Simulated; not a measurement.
**Pd16H: geometry relaxation (part 2 of 2)**

Continued. System: Pd16H (defect cell, 17 atoms in the cell). Method: DFT PBE, scalar-relativistic, plane waves, PAW, no spin polarisation; cutoff 420 eV, 4×4×4 k-mesh, Gaussian smearing of 0.1 eV. The structure derives from a Materials Project entry. It belongs to a series of runs on one base structure; here: H interstitial, charge +0, atoms relaxed.

Geometry of the input (Å; fractional positions):
```
3.9422  3.9422  -3.9422
-3.9422  -3.9422  -3.9422
-3.9422  3.9422  3.9422
Pd 0.2500  0.7500  -0.0000
Pd 0.5000  0.5000  0.0000
Pd 0.7500  0.2500  0.0000
Pd 0.7500  0.7500  0.5000
Pd 0.0000  0.7500  0.2500
Pd 0.2500  0.5000  0.2500
Pd 0.5000  0.2500  0.2500
Pd 0.7500  0.0000  0.2500
Pd 0.0000  0.0000  0.0000
Pd 0.5000  0.7500  0.7500
Pd 0.7500  0.5000  0.7500
Pd 0.0000  0.5000  0.5000
Pd 0.2500  0.2500  0.5000
Pd 0.5000  0.0000  0.5000
Pd -0.0000  0.2500  0.7500
Pd 0.2500  -0.0000  0.7500
H  -0.0051  0.4825  -0.0219
```

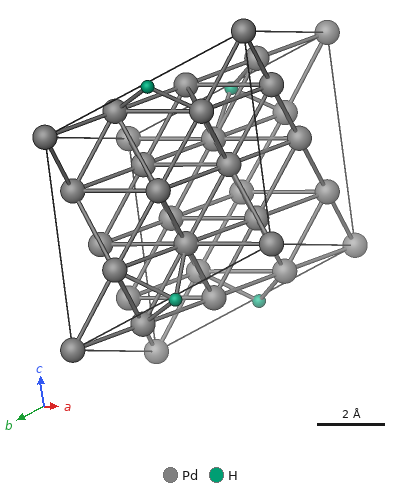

Figure 1. The geometry at step 3 of the log (ball-and-stick view of the cell of the calculation, seen at an oblique angle).

**Output, continued**
```
  k-point 1: bands = ["-65.0733", "-65.0625", "-65.0594", "-65.0592", "-65.0509", "-65.0497", "-65.0077", "-65.0061", "-65.0035", "-64.9928", "-64.9891", "-64.9877", "-64.9871", "-64.9842", "-64.9829", "-64.9821", "-30.9638", "-30.9333", "-30.9193", "-30.9165", "-30.8966", "-30.8896", "-30.8864", "-30.8809", "-30.8785", "-30.8771", "-30.8759", "-30.8754", "-30.8263", "-30.8207", "-30.7976", "-30.7959", "-30.7904", "-30.7672", "-30.7596", "-30.7479", "-30.7474", "-30.7380", "-30.7338", "-30.7332",
      "-30.7153", "-30.7146", "-30.7135", "-30.7054", "-30.7011", "-30.6995", "-30.6854", "-30.6841", "-30.6825", "-30.6790", "-30.6757", "-30.6673", "-30.6653", "-30.6644", "-30.6639", "-30.6567", "-30.6288", "-30.6268", "-30.6218", "-30.6188", "-30.6135", "-30.6105", "-30.6018", "-30.5961", "11.1995", "13.4476", "13.7113", "13.9872", "14.1489", "14.4592", "14.4914", "14.5054", "14.5233", "14.5318", "14.5409", "14.5434", "14.6270", "14.6641", "14.6795", "14.7068",
      "14.8161", "14.9339", "14.9548", "14.9698", "15.0437", "15.0854", "15.3261", "15.4687", "15.5465", "15.5504", "15.6558", "15.7050", "15.9011", "15.9479", "16.2722", "16.3564", "16.3664", "16.4621", "16.4662", "16.4725", "16.5220", "16.5349", "16.5392", "16.5407", "16.5560", "16.5573", "16.5797", "16.5822", "16.6111", "16.6128", "16.8113", "16.8329", "16.8816", "16.8822", "16.9403", "16.9543", "17.0128", "17.0272", "17.1478", "17.1583",
      "17.1926", "17.2102", "17.5192", "17.5378", "17.8012", "17.8134", "17.8334", "17.8387", "17.8656", "17.9055", "18.0382", "18.0387", "18.1172", "18.1311", "18.3167", "18.3284", "18.8529", "18.8629", "18.8663", "18.8681", "18.8923", "18.8944", "18.8954", "18.9056", "18.9096", "18.9165", "18.9288", "18.9428", "20.3402", "20.6438", "21.5266", "21.8266", "21.8445", "21.9217", "22.6746", "23.1680", "23.2458", "23.2769", "24.3486", "24.5468",
      "26.0753", "26.3815", "26.6093", "26.6142", "26.9672", "27.0009", "27.9728", "28.8031", "29.2172", "29.5314", "29.5972", "29.6379", "29.8318", "30.8347"]
  k-point 2: bands = ["-65.0766", "-65.0602", "-65.0585", "-65.0580", "-65.0508", "-65.0503", "-65.0107", "-65.0018", "-65.0018", "-64.9944", "-64.9882", "-64.9882", "-64.9882", "-64.9852", "-64.9852", "-64.9797", "-30.9558", "-30.9275", "-30.9266", "-30.9265", "-30.8996", "-30.8996", "-30.8790", "-30.8702", "-30.8701", "-30.8649", "-30.8628", "-30.8628", "-30.8248", "-30.8247", "-30.8175", "-30.8028", "-30.8028", "-30.7913", "-30.7564", "-30.7564", "-30.7398", "-30.7397", "-30.7294", "-30.7294",
      "-30.7228", "-30.7227", "-30.7127", "-30.7109", "-30.7039", "-30.7038", "-30.6999", "-30.6999", "-30.6693", "-30.6692", "-30.6675", "-30.6567", "-30.6516", "-30.6516", "-30.6478", "-30.6462", "-30.6449", "-30.6449", "-30.6324", "-30.6156", "-30.6156", "-30.6093", "-30.5919", "-30.5919", "11.0834", "12.9715", "14.1383", "14.1383", "14.1997", "14.3212", "14.3212", "14.3961", "14.4011", "14.4011", "14.6925", "14.8058", "14.8059", "14.8230", "14.8492", "14.8493",
      "14.8582", "14.8784", "14.8785", "15.1597", "15.5732", "15.5733", "15.6437", "15.6818", "15.6818", "15.6955", "15.7059", "15.7059", "15.9626", "15.9955", "15.9955", "16.0354", "16.0356", "16.0522", "16.0664", "16.0906", "16.0907", "16.1049", "16.3395", "16.4054", "16.4055", "16.4212", "16.4212", "16.4569", "16.4579", "16.4579", "16.7144", "16.7145", "16.7575", "17.1731", "17.1988", "17.1989", "17.2077", "17.2909", "17.2910", "17.3071",
      "17.3163", "17.3164", "17.6198", "17.6381", "17.6381", "17.6970", "17.6971", "18.1084", "18.1084", "18.1472", "18.4097", "18.4098", "18.4159", "18.4327", "18.4335", "18.4337", "18.4522", "18.4524", "18.4855", "18.5104", "18.5104", "18.5227", "19.0526", "19.0716", "19.0837", "19.0837", "19.1295", "19.1296", "20.6975", "21.2641", "21.2642", "21.3045", "21.3267", "21.3267", "22.4579", "22.5529", "22.5530", "23.2477", "23.7168", "23.7168",
      "26.3145", "26.9743", "26.9743", "27.5601", "29.0523", "29.0523", "29.3197", "29.3468", "29.3469", "29.6927", "29.9952", "30.0084", "30.0086", "30.7007"]
  k-point 31: bands = ["-65.0766", "-65.0605", "-65.0582", "-65.0580", "-65.0508", "-65.0503", "-65.0107", "-65.0018", "-65.0018", "-64.9944", "-64.9882", "-64.9882", "-64.9882", "-64.9852", "-64.9852", "-64.9797", "-30.9558", "-30.9277", "-30.9265", "-30.9264", "-30.8996", "-30.8996", "-30.8790", "-30.8702", "-30.8701", "-30.8649", "-30.8628", "-30.8627", "-30.8247", "-30.8247", "-30.8175", "-30.8028", "-30.8028", "-30.7913", "-30.7564", "-30.7564", "-30.7398", "-30.7397", "-30.7294", "-30.7294",
      "-30.7228", "-30.7228", "-30.7127", "-30.7109", "-30.7039", "-30.7038", "-30.6999", "-30.6999", "-30.6693", "-30.6692", "-30.6675", "-30.6567", "-30.6516", "-30.6516", "-30.6478", "-30.6462", "-30.6449", "-30.6449", "-30.6324", "-30.6156", "-30.6156", "-30.6093", "-30.5919", "-30.5919", "11.0834", "12.9715", "14.1383", "14.1383", "14.1997", "14.3212", "14.3212", "14.3961", "14.4011", "14.4011", "14.6926", "14.8058", "14.8059", "14.8230", "14.8492", "14.8493",
      "14.8582", "14.8784", "14.8784", "15.1597", "15.5732", "15.5733", "15.6437", "15.6818", "15.6819", "15.6955", "15.7059", "15.7060", "15.9627", "15.9954", "15.9955", "16.0354", "16.0356", "16.0522", "16.0663", "16.0906", "16.0908", "16.1049", "16.3396", "16.4054", "16.4055", "16.4212", "16.4212", "16.4569", "16.4579", "16.4579", "16.7144", "16.7145", "16.7575", "17.1731", "17.1988", "17.1989", "17.2077", "17.2909", "17.2910", "17.3071",
      "17.3163", "17.3164", "17.6197", "17.6381", "17.6381", "17.6970", "17.6970", "18.1084", "18.1084", "18.1472", "18.4097", "18.4097", "18.4160", "18.4326", "18.4335", "18.4338", "18.4522", "18.4524", "18.4855", "18.5104", "18.5104", "18.5227", "19.0526", "19.0716", "19.0837", "19.0837", "19.1295", "19.1295", "20.6975", "21.2641", "21.2642", "21.3045", "21.3267", "21.3267", "22.4579", "22.5529", "22.5530", "23.2477", "23.7167", "23.7168",
      "26.3146", "26.9743", "26.9743", "27.5600", "29.0522", "29.0523", "29.3196", "29.3469", "29.3469", "29.6928", "29.9950", "30.0084", "30.0087", "30.7007"]
--- Relaxed structure (5 steps of the walk, 5 accepted, 0 SCFs on fresh bases) ---
  F+E_penalty+E_count = -111581.68547945 eV   max|allowed force component| = 3.855e-3 eV/Å
  atoms:
    - { symbol: Pd, position: [0.25252105855287665, 0.751846070616683, -0.0011201005970135347] }
    - { symbol: Pd, position: [0.4997435575786689, 0.49905442327985017, -0.0011733934788993928] }
    - { symbol: Pd, position: [0.7469981641665518, 0.24632267624801069, -0.0011207507616020629] }
    - { symbol: Pd, position: [0.7497367648631799, 0.749048039848965, 0.49879647397417615] }
    - { symbol: Pd, position: [-0.00023849347650908848, 0.7517612714288943, 0.2515535055675966] }
    - { symbol: Pd, position: [0.25249099715805956, 0.49909000701491446, 0.25161159328873495] }
    - { symbol: Pd, position: [0.4997235354917029, 0.24903918898435215, 0.24879874176187788] }
    - { symbol: Pd, position: [0.7497382995093445, -0.0009636060758349829, 0.24881076018012416] }
    - { symbol: Pd, position: [-0.0002618770365385177, -0.0009526977903282333, -0.001173267586963909] }
    - { symbol: Pd, position: [0.4997247007571862, 0.7490389112671174, 0.7487998223476813] }
    - { symbol: Pd, position: [0.746969574836462, 0.4990816738547341, 0.7460819707942705] }
    - { symbol: Pd, position: [-0.0002611391736323901, 0.4990564230262793, 0.49880039355581424] }
    - { symbol: Pd, position: [0.2497126500926375, 0.24902379949149733, 0.49879638384016894] }
    - { symbol: Pd, position: [0.499708187544711, -0.0009741257954679036, 0.4987987954374888] }
    - { symbol: Pd, position: [-0.0002441435488682586, 0.2463306446751482, 0.7461179047033604] }
    - { symbol: Pd, position: [0.24971397402593343, -0.0009649153038800706, 0.748785101342098] }
    - { symbol: H, position: [-0.0008364500417661069, 0.4976763024290651, -0.003044466868913215] }
```

**Trajectory as extended XYZ (Å, eV, eV/Å), 5 frames, from step=1 to step=5**
```
17
Lattice="3.9422 3.9422 -3.9422 -3.9422 -3.9422 -3.9422 -3.9422 3.9422 3.9422" Properties=species:S:1:pos:R:3:forces:R:3 step=1 energy=-111581.65561
Pd   -1.9711   -1.9711   -3.9423   -0.0472   0.0131  -0.3658
Pd    0.0000    0.0000   -3.9423    0.0077   0.0158  -0.0142
Pd    1.9711    1.9711   -3.9423   -0.0476   0.0132   0.3684
Pd   -1.9711    1.9711   -3.9423    0.0104  -0.0027   0.0031
Pd   -3.9423   -1.9711   -1.9711   -0.3258   0.0110  -0.0008
Pd   -1.9711    0.0000   -1.9711   -0.0448   0.3516  -0.0009
Pd    0.0000    1.9711   -1.9711    0.0213  -0.0033   0.0001
Pd    1.9711    3.9423   -1.9711    0.0110  -0.0088   0.0002
Pd    0.0000    0.0000    0.0000    0.0085   0.0166   0.0147
Pd   -3.9423    1.9711   -1.9711    0.0209  -0.0020   0.0002
Pd   -1.9711    3.9423   -1.9711   -0.0506  -0.3880  -0.0010
Pd   -3.9423    0.0000    0.0000    0.0188  -0.0234  -0.0253
Pd   -1.9711    1.9711    0.0000    0.0103  -0.0028  -0.0023
Pd    0.0000    3.9423    0.0000    0.0196  -0.0242   0.0258
Pd   -3.9423    1.9711    1.9711    0.4896   0.0175  -0.0012
Pd   -1.9711    3.9423    1.9711    0.0097  -0.0029   0.0002
H    -1.8359   -2.0084   -1.9685   -0.1118   0.0193  -0.0013
17
Lattice="3.9422 3.9422 -3.9422 -3.9422 -3.9422 -3.9422 -3.9422 3.9422 3.9422" Properties=species:S:1:pos:R:3:forces:R:3 step=2 energy=-111581.67705
Pd   -1.9757   -1.9698   -3.9744    0.0212  -0.0054   0.1656
Pd    0.0005    0.0015   -3.9435   -0.0034  -0.0093   0.0082
Pd    1.9665    1.9724   -3.9101    0.0213  -0.0054  -0.1658
Pd   -1.9691    1.9706   -3.9415   -0.0031   0.0007   0.0007
Pd   -3.9757   -1.9700   -1.9712    0.1561  -0.0050   0.0004
Pd   -1.9755    0.0321   -1.9712    0.0207  -0.1637   0.0004
Pd    0.0022    1.9706   -1.9711   -0.0094   0.0012   0.0000
Pd    1.9732    3.9410   -1.9711   -0.0035   0.0015   0.0000
Pd    0.0005    0.0016    0.0013   -0.0038  -0.0097  -0.0085
Pd   -3.9402    1.9707   -1.9711   -0.0097   0.0003  -0.0001
Pd   -1.9760    3.9096   -1.9712    0.0217   0.1656   0.0004
Pd   -3.9408   -0.0020   -0.0023   -0.0092   0.0128   0.0141
Pd   -1.9691    1.9706   -0.0007   -0.0031   0.0007  -0.0011
Pd    0.0016    3.9402    0.0023   -0.0097   0.0132  -0.0144
Pd   -3.9065    1.9727    1.9710   -0.1384  -0.0052   0.0004
Pd   -1.9692    3.9425    1.9712   -0.0027   0.0036  -0.0001
H    -1.8359   -2.0093   -1.9684   -0.0448   0.0040  -0.0002
17
Lattice="3.9422 3.9422 -3.9422 -3.9422 -3.9422 -3.9422 -3.9422 3.9422 3.9422" Properties=species:S:1:pos:R:3:forces:R:3 step=3 energy=-111581.68270
Pd   -1.9739   -1.9703   -3.9638    0.0049  -0.0009   0.0038
Pd    0.0010    0.0007   -3.9429   -0.0006  -0.0022   0.0019
Pd    1.9683    1.9720   -3.9206    0.0049  -0.0009  -0.0034
Pd   -1.9689    1.9706   -3.9415   -0.0003   0.0000   0.0002
Pd   -3.9648   -1.9704   -1.9712    0.0085  -0.0007   0.0000
Pd   -1.9738    0.0215   -1.9712    0.0045  -0.0058   0.0001
Pd    0.0022    1.9706   -1.9711   -0.0020   0.0001   0.0000
Pd    1.9734    3.9410   -1.9711   -0.0004   0.0001   0.0000
Pd    0.0010    0.0008    0.0007   -0.0007  -0.0023  -0.0019
Pd   -3.9402    1.9706   -1.9711   -0.0021  -0.0002   0.0000
Pd   -1.9742    3.9200   -1.9712    0.0053  -0.0008   0.0001
Pd   -3.9407   -0.0012   -0.0013   -0.0017   0.0027   0.0030
Pd   -1.9689    1.9706   -0.0007   -0.0002   0.0000  -0.0003
Pd    0.0016    3.9410    0.0013   -0.0018   0.0028  -0.0031
Pd   -3.9166    1.9722    1.9710    0.0355  -0.0008   0.0001
Pd   -1.9689    3.9425    1.9712   -0.0001   0.0007   0.0000
H    -1.8460   -2.0071   -1.9686   -0.0536   0.0082  -0.0005
17
Lattice="3.9422 3.9422 -3.9422 -3.9422 -3.9422 -3.9422 -3.9422 3.9422 3.9422" Properties=species:S:1:pos:R:3:forces:R:3 step=4 energy=-111581.68537
Pd   -1.9657   -1.9723   -3.9638    0.0007  -0.0007  -0.0001
Pd    0.0062   -0.0014   -3.9422    0.0009  -0.0001  -0.0001
Pd    1.9766    1.9700   -3.9205    0.0007  -0.0007   0.0001
Pd   -1.9645    1.9695   -3.9420    0.0004  -0.0001   0.0000
Pd   -3.9575   -1.9724   -1.9710    0.0003   0.0001   0.0000
Pd   -1.9657    0.0200   -1.9710    0.0005  -0.0003   0.0000
Pd    0.0065    1.9695   -1.9710    0.0003   0.0000   0.0000
Pd    1.9777    3.9405   -1.9710    0.0004   0.0000   0.0000
Pd    0.0062   -0.0014    0.0002    0.0009  -0.0001   0.0001
Pd   -3.9358    1.9695   -1.9710    0.0003  -0.0001   0.0000
Pd   -1.9657    3.9189   -1.9710    0.0006  -0.0004   0.0001
Pd   -3.9359   -0.0017   -0.0001    0.0004  -0.0002  -0.0001
Pd   -1.9645    1.9695    0.0000    0.0004  -0.0001   0.0000
Pd    0.0064    3.9405    0.0004    0.0003  -0.0002   0.0001
Pd   -3.9135    1.9699    1.9712    0.0002  -0.0002   0.0000
Pd   -1.9645    3.9407    1.9712    0.0003   0.0000   0.0000
H    -1.9358   -1.9841   -1.9702   -0.0076   0.0029  -0.0002
17
Lattice="3.9422 3.9422 -3.9422 -3.9422 -3.9422 -3.9422 -3.9422 3.9422 3.9422" Properties=species:S:1:pos:R:3:forces:R:3 step=5 energy=-111581.68548
Pd   -1.9640   -1.9729   -3.9639   -0.0001  -0.0009  -0.0011
Pd    0.0073   -0.0019   -3.9421    0.0005   0.0003  -0.0005
Pd    1.9782    1.9694   -3.9203   -0.0002  -0.0009   0.0010
Pd   -1.9637    1.9691   -3.9422    0.0000   0.0001   0.0001
Pd   -3.9563   -1.9729   -1.9710   -0.0013  -0.0010   0.0001
Pd   -1.9641    0.0198   -1.9710    0.0001   0.0011   0.0001
Pd    0.0074    1.9691   -1.9710    0.0003   0.0001   0.0000
Pd    1.9786    3.9403   -1.9710    0.0001   0.0003   0.0000
Pd    0.0073   -0.0019    0.0002    0.0005   0.0003   0.0004
Pd   -3.9348    1.9691   -1.9710    0.0003   0.0003   0.0000
Pd   -1.9640    3.9185   -1.9710   -0.0005  -0.0011   0.0001
Pd   -3.9348   -0.0020    0.0000   -0.0002   0.0001   0.0003
Pd   -1.9637    1.9691    0.0002    0.0000   0.0001  -0.0001
Pd    0.0074    3.9402    0.0003   -0.0003   0.0002  -0.0004
Pd   -3.9134    1.9693    1.9712    0.0039  -0.0005   0.0000
Pd   -1.9637    3.9401    1.9713   -0.0001   0.0005   0.0000
H    -1.9533   -1.9773   -1.9707   -0.0028   0.0009  -0.0001
```

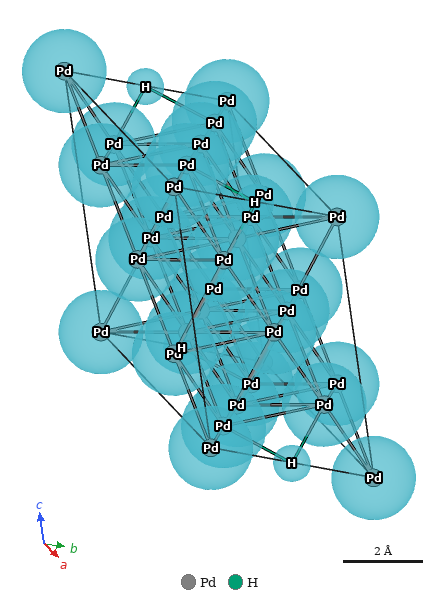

Figure 2. Isosurface of the valence pseudo-density at 0.5 e/Å³ (cyan), seen at an oblique angle. Sticks mark near contacts. The outline is the calculation cell. At this value the density breaks into separate islands; it holds about 85 % of the electrons treated as valence (semicore included). It is pinched off along the Pd–H (1.98 Å), Pd–Pd (2.77 Å) and Pd–Pd (2.82 Å) contacts. On the grid the lowest density along these lines, outside the cores, is 0.4 e/Å³ (Pd–H, 1.98 Å), 0.29 e/Å³ (Pd–Pd, 2.77 Å) and 0.27 e/Å³ (Pd–Pd, 2.82 Å). The plotted fields are those of the smooth pseudo-waves, so they aren't physical inside the PAW spheres.

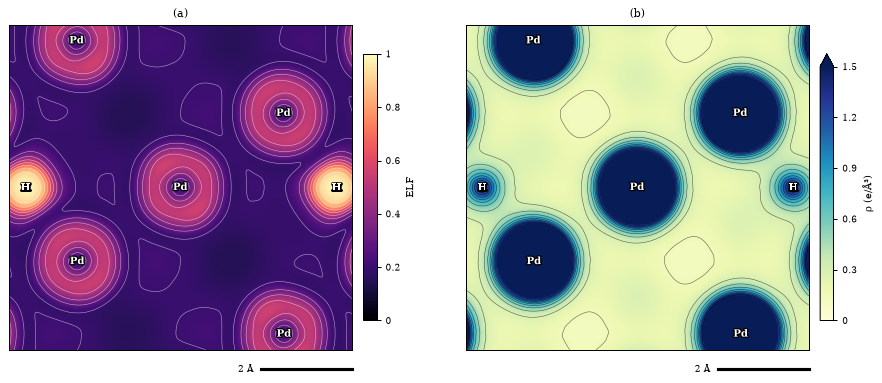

Figure 3. (a) electron localisation function; (b) valence charge density (pseudo) on the (011̄) plane of the calculation cell. Atoms in the plane: Pd and H. Pd–H (1.98 Å): the density is about 0.74 e/Å³ at the midpoint, with its minimum of 0.4 e/Å³ about 1.3 Å from Pd; the ELF climbs to about 0.95 towards the hydrogen. Pd–Pd (2.79 Å): ρ is about 0.28 e/Å³ halfway; the ELF is about 0.20 at the midpoint; no localised pair between them. Pd–Pd (2.79 Å): the density is about 0.28 e/Å³ at the midpoint; the ELF is about 0.20 at the midpoint; no shared electron pair. Away from the nuclei the density in this plane falls to 0.12 e/Å³ at its lowest. The strong features right at Pd lie inside the PAW spheres (semicore, d or f shells) and say nothing about bonding.

**Results in brief**

- outcome: converged
- electrons treated: 289
- free energy: −111581.6855 eV
- Fermi energy: 18.983 eV
- gap on the k-point mesh: none (metallic)
- final volume: 245.07 Å³
- largest force (length of the vector) at the end: 0.004 eV/Å
- hardware: 8 threads of Intel Xeon @ 2.70GHz, 189 GiB of memory available, shared host
- wall time: 1.9 min (CPU time 14 min)
- peak memory: 2.3 GiB
